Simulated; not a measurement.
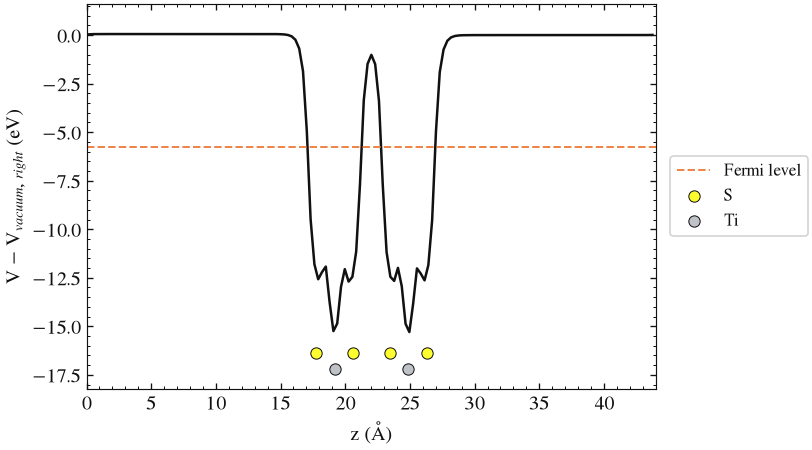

Plane-averaged electrostatic potential energy of an electron across the slab; circles at the bottom mark the heights of the atoms (positions after relaxation). System: TiS2 (slab), 6 atoms in the cell, bilayer, upper layer turned by 180 degrees and shifted by (0, 0). DFT PBE+D3(BJ), scalar-relativistic, plane waves, PAW, no spin polarisation, 15×15×1 k mesh, Gaussian smearing of 0.1 eV.

The work function is 5.77 eV on the top face and 5.82 eV on the bottom face. The two vacuum levels nearly agree, so the slab has next to no dipole along its normal. The outermost atoms are 8.6 Å apart, which leaves 35.5 Å of vacuum in a cell 44.0 Å high.

The PBE+D3(BJ) relaxation behind this (6 atoms in its input) needed 2.7 min of wall time on 2 threads (processor not recorded). The program was a development build.
